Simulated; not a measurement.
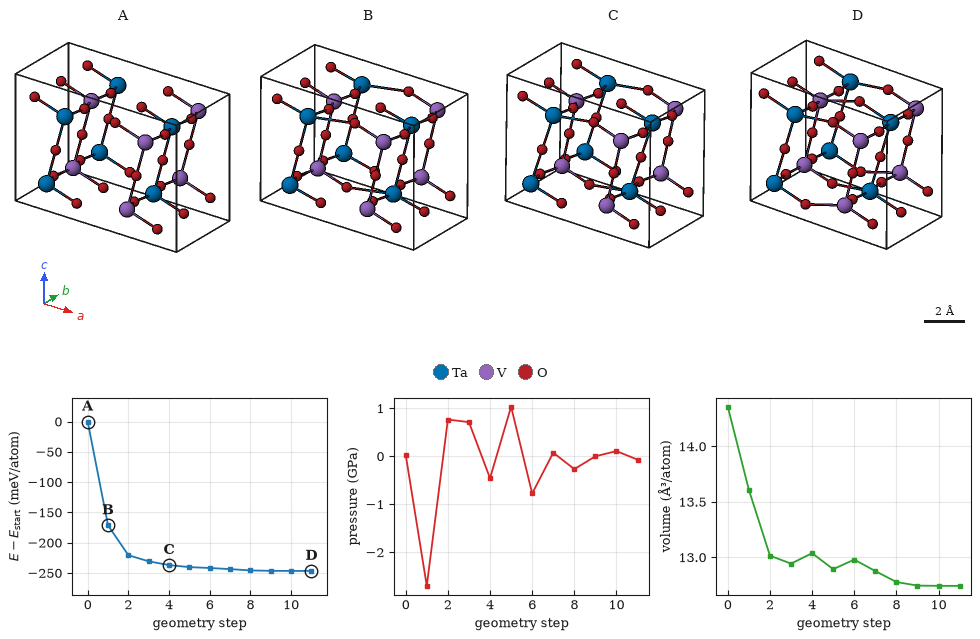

Frames of a relaxation of a crystal of TaVO$_{5}$ (set up in C2/m), marked on the history of the run. The picture is a ball-and-stick view of the conventional cell (2 times the calculation's cell), seen slightly off an axis. Lengths and directions refer to the drawn axes.

Case: 2 of 4 Ta sites taken by V, cell and atoms relaxed.

Theory: DFT PBEsol, scalar-relativistic, plane waves, PAW.

Input
```yaml
crystal:
  lattice:
    - [4.4372699197, -3.5385405495, 0.2387124333]
    - [4.4372699197, 3.5385405495, 0.2387124333]
    - [-1.7041289016, 0.0, 6.3095477537]
  atoms:
    - { symbol: Ta, position: [0.3067656113, 0.3067656113, 0.7874839806] }
    - { symbol: V, position: [0.8067656113, 0.8067656113, 0.7874839806], spin: 2.0 }
    - { symbol: V, position: [0.6932343887, 0.6932343887, 0.2125160194], spin: 2.0 }
    - { symbol: Ta, position: [0.1932343887, 0.1932343887, 0.2125160194] }
    - { symbol: O, position: [0.0961698461, 0.5961698461, 0.8038426372] }
    - { symbol: O, position: [0.5961698461, 0.0961698461, 0.8038426372] }
    - { symbol: O, position: [0.9038301539, 0.4038301539, 0.1961573628] }
    - { symbol: O, position: [0.4038301539, 0.9038301539, 0.1961573628] }
    - { symbol: O, position: [0.6188534533, 0.6188534533, 0.8666669462] }
    - { symbol: O, position: [0.1188534533, 0.1188534533, 0.8666669462] }
    - { symbol: O, position: [0.3811465467, 0.3811465467, 0.1333330538] }
    - { symbol: O, position: [0.8811465467, 0.8811465467, 0.1333330538] }
    - { symbol: O, position: [0.75, 0.75, 0.5] }
    - { symbol: O, position: [0.25, 0.25, 0.5] }
basis:
  ecutwfc: 420
kpoints:
  mp_grid: { grid: [6, 6, 4] }
hamiltonian:
  xc: pbesol
scf:
  occupations: { method: gaussian, width: 0.02 }
output:
  forces: true
  stress: true
  eigenvalues: true
  populations: true
magnetization:
  spin_polarized: true
relax:
  adjacent_minimum: "off"
  f_tol: 0.015
  max_steps: 60
  cell: { stress_tol: 0.15 }
```

Command:
```bash
dft run input.yaml --threads 2 --pin off --max-ram 5120MiB --backend cpu --events-out ev --progress --plain --runs-dir out
```

Question: What happens along the run?

Answer: The run was cut off at its time limit before the relaxation converged, so the last structure is only a point on the way. The largest moves relative to the cell, 0.20 Å, are those of O10 and O11. O10 goes along [−3 0 1]. Largest moves by element: O 0.20 Å, Ta 0.14 Å, V 0.09 Å. The drawn cell changes as follows: a 8.887 → 7.561 Å (−14.9 %), b 7.077 → 7.369 Å (+4.1 %), c 6.536 → 6.590 Å (+0.8 %), β 102.0° → 103.6°; the volume changes by −11.2 %. Some distances before and after: Ta1–O9 2.713 → 2.048 Å, V2–O10 2.713 → 2.119 Å, V2–O12 2.219 → 2.465 Å, Ta1–O5 1.802 → 1.948 Å. New near contacts form, among them: Ta1–O9 (2.71 → 2.05 Å), Ta4–O12 (2.71 → 2.05 Å), V2–O10 (2.71 → 2.12 Å), V3–O11 (2.71 → 2.12 Å). Among the angles between lasting bonds that change: O7–Ta4–O8 158.0° → 170.5°, V3–O7–Ta4 158.0° → 165.4°, O7–Ta4–O11 99.2° → 94.4°. The space group stays C2/m (No. 12). After 11 geometry steps the energy has fallen by 246 meV per atom. Largest force component: 5 eV/Å at the start, 0.065 eV/Å at the end. The pressure goes from 0.03 to −0.07 GPa. The program noted that the starting moments weren't kept. From step 0 to 1: O atoms move most (0.11 Å), volume −5.2 %, energy −171 meV per atom. From step 1 to 4: Ta atoms move most (0.14 Å), volume −4.2 %, energy −65.6 meV per atom. From step 4 to 11: O atoms move most (0.11 Å), volume −2.3 %, energy −9.6 meV per atom.

Cost: a run of the PBEsol cell relaxation behind this (14 atoms in its input) was stopped at its time limit after 23 min of wall time on 2 threads of Arm Neoverse V1, with a peak memory of 1.4 GiB. The host was shared, so the time is rough. The program was a development build.
